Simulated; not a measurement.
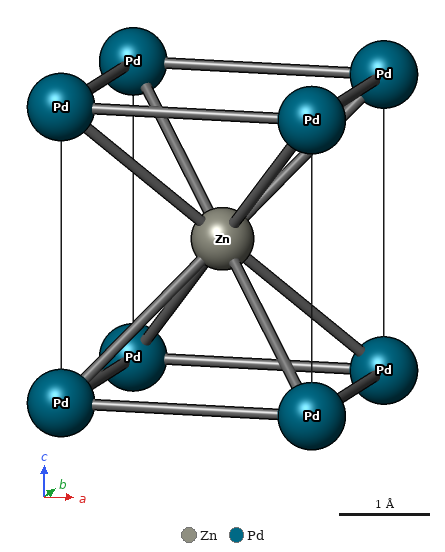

The starting point is a symmetric starting cell of ZnPd. A ball-and-stick model of the cell of the calculation, seen slightly off an axis.

The calculation used DFT PBE, scalar-relativistic, plane waves, PAW. Settings: plane-wave cutoff 420 eV; k-point mesh 14 × 14 × 12; occupations gaussian; smearing width 0.1 eV; no spin polarisation.

The variant: The cell is strained by +0.6 % along c and −5.4 % across it (volume −9.8 %), the atoms keeping their fractional coordinates. No relaxation follows. The starting cell wasn't computed here and needn't be at equilibrium, so the pressure needn't be due to the change alone.

Input file:
```yaml
crystal:
  lattice:
    - [2.7439179649, 0.0, 0.0]
    - [0.0, 2.7439179649, 0.0]
    - [0.0, 0.0, 3.36761516]
  atoms:
    - { symbol: Zn, position: [0.5, 0.5, 0.5] }
    - { symbol: Pd, position: [0.0, 0.0, 0.0] }
basis:
  ecutwfc: 420
kpoints:
  mp_grid: { grid: [14, 14, 12] }
hamiltonian:
  xc: pbe
scf:
  occupations: { method: gaussian, width: 0.1 }
output:
  forces: true
  stress: true
  eigenvalues: true
```

Run as
```bash
dft run input.yaml --threads 1 --pin off --max-ram 1331MiB --backend cpu --events-out ev --progress --plain --runs-dir out
```

Predict the response.

Some distances before and after: Zn–Zn 2.899 → 2.744 Å, Pd–Pd 2.899 → 2.744 Å, Pd–Zn 2.646 → 2.569 Å. The space group stays P4/mmm (No. 123). The pressure is 25.8 GPa (not all of it need come from the change, since the unchanged cell can be under pressure at this level too). The principal stresses (compression positive) are 22.8 GPa along c and 27.2 GPa across it. All forces vanish by symmetry.

The changed structure in the same view:

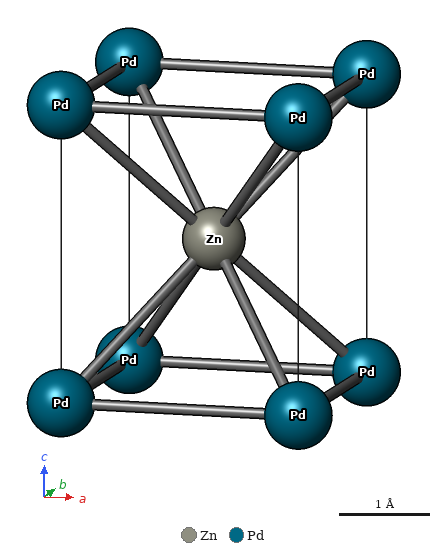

Cost: the PBE single point behind this (2 atoms in its input) took 4.4 s of wall time on one thread (processor not recorded). The program was a development build.
